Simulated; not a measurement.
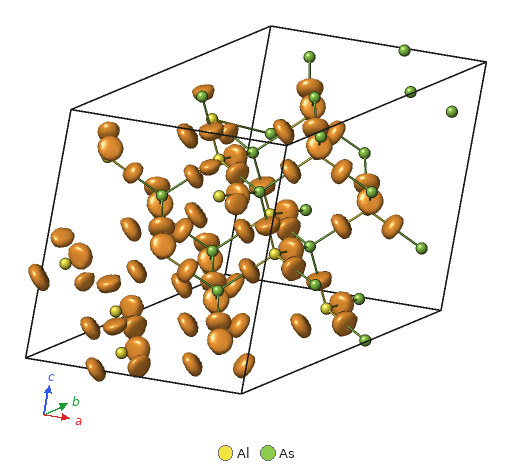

Figure 1: Al$_{18}$As$_{19}$ (cell with a defect). Isosurface of the electron localisation function at 0.85 (orange), seen at an oblique angle. Only the valence region is drawn (cores and ρ < 0.01 e/Å³ removed). Sticks mark near contacts.

The SCF solution may not be the lowest one; the program warned that a starting moment wasn't kept; spin-polarised.

Method: DFT PBE, scalar-relativistic, plane waves, PAW.

What do the ELF domains correspond to?

The ELF exceeds this value in 68 regions between bonded Al–As atoms (shared pairs) and two pockets between the atoms, centred on no nucleus (multi-centre or interstitial), counted in one cell of 37 atoms. Regions shared between cells count once. Profiles from the grid: Al–As (2.39 Å): the ELF peaks at about 0.90 between the atoms, as expected for localised, covalent bonding. As–As (2.47 Å): the ELF reaches about 0.55 near the midpoint.

Run time: the PBE relaxation behind this (37 atoms in its input) took 15 min of wall time on 4 threads of Intel Xeon Platinum 8259CL (Skylake/Cascade Lake), with a peak memory of 3.7 GiB. The host was shared, and the program was a development build.
